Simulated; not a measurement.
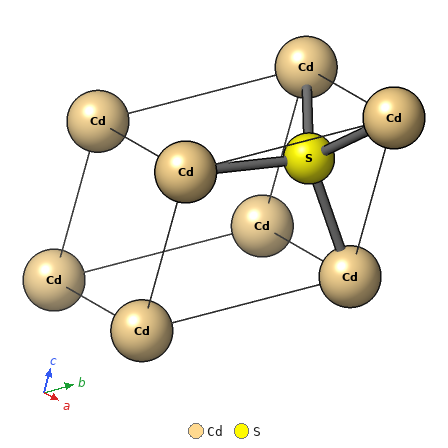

System: CdS, space group F-43m (No. 216). The picture shows the cell.

Input file:
```
crystal:
  lattice:
    - [0.0, 2.9165, 2.9165]
    - [2.9165, 0.0, 2.9165]
    - [2.9165, 2.9165, 0.0]
  atoms:
    - { symbol: Cd, position: [0.0, 0.0, 0.0] }
    - { symbol: S, position: [0.75, 0.75, 0.75] }
hamiltonian:
  xc: lda
  pseudopotentials: { kind: paw }
kpoints:
  mp_grid: { grid: [6, 6, 6] }
scf:
  occupations: { method: fixed }
output:
  forces: true
  stress: true
elastic:
  mode: relaxed_ion
  stencil: two_point
```

Launched with:
```bash
dft run input.yaml --threads 2 --pin off --max-ram 5632MiB --backend cpu --events-out ev --progress --plain --runs-dir out
```

Method: plane-wave DFT, no spin polarisation; elastic constants in Voigt order on the axes of the given cell. Level: LDA.

k mesh 6×6×6; occupations fixed; potentials built-in PAW; wave cutoff 420 eV; density cutoff 1680 eV; program settings xc grid level 1.

Predict the Young's modulus as a function of direction in the xy, xz and yz planes.

Over all directions E runs from 33 to 75 GPa, a ratio of 2.3. E is 33 GPa along x, y and z alike, and 75 GPa along the body diagonal x + y + z. The Hill averages are K = 57 GPa and G = 20 GPa; K/G = 2.80.

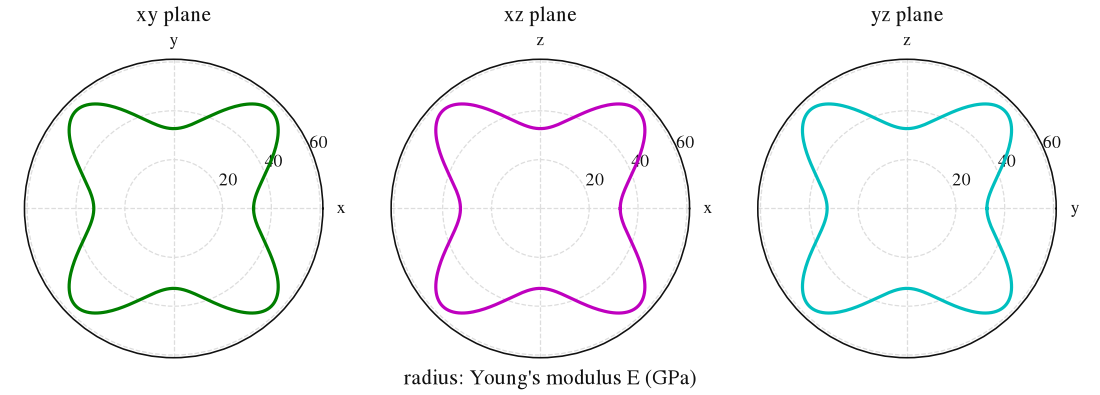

Run time: the LDA elastic-constant run behind this (2 atoms in its input) took 21 s of wall time on 2 threads of Intel Xeon at 2.5 GHz (Skylake/Cascade Lake), with a peak memory of 0.38 GiB. The host was shared with other jobs. The program was a development build.
